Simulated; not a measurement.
Input

```
crystal:
  lattice:
    - [0.0, 2.6233329721, 2.2298330263]
    - [2.6233329721, 0.0, 2.2298330263]
    - [2.6233329721, 2.6233329721, 0.0]
  atoms:
    - { symbol: "Y", position: [0.0, 0.0, 0.0] }
basis:
  ecutwfc: 500
kpoints:
  mp_grid: { grid: [18, 18, 18] }
hamiltonian:
  xc: r2scan
scf:
  occupations: { method: gaussian, width: 0.15 }
output:
  forces: true
  stress: true
  eigenvalues: true
  write_density: true
  write_potential: true
  elf: true
  volumetric_format: npy
```

Launched as:

```sh
dft run input.yaml --threads 1 --pin off --max-ram 2560MiB --backend cpu --events-out ev --progress --plain --runs-dir out
```

Below, planes, directions and counts refer to the conventional cell (a = 3.71 Å, b = 3.71 Å, c = 4.46 Å, α = 90.00°, β = 90.00°, γ = 90.00°).

Space group I4/mmm; computed pressure about 3 GPa in this cell; computed without spin polarisation.

All numbers below come from an electronic-structure code, DFT r2SCAN, scalar-relativistic, plane waves, PAW.

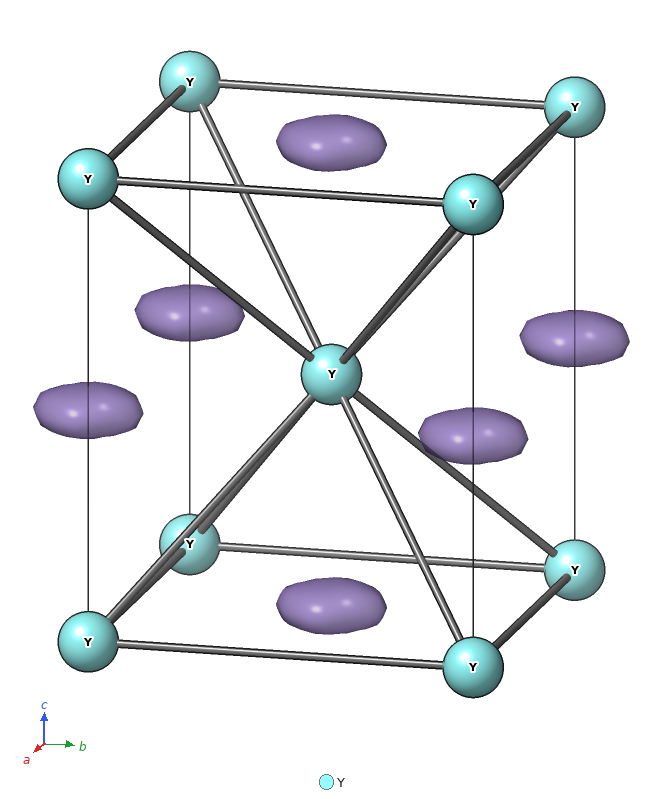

Y. Isosurface of the ELF at 0.7 (purple), seen slightly off an axis. Only the valence region is drawn (cores and ρ < 0.01 e/Å³ removed). Sticks mark near contacts.

What do the ELF domains correspond to?

At this value the surface marks out two pockets between the atoms, centred on no nucleus (multi-centre or interstitial), counted in one cell of 2 atoms. Regions shared between cells count once. There are no localised bonds or lone pairs at this value. Along the contacts the grid gives the following. Y–Y (3.44 Å): the ELF is about 0.15 at the midpoint; no shared electron pair shows on this line. Y–Y (3.71 Å): the ELF is about 0.40 at the midpoint: no shared electron pair shows on this line.

A run of the r2SCAN single point behind this needed 24 s of wall time on one thread of Arm Neoverse V1, with a peak memory of 0.52 GiB. The host was shared, and the program was a development build.
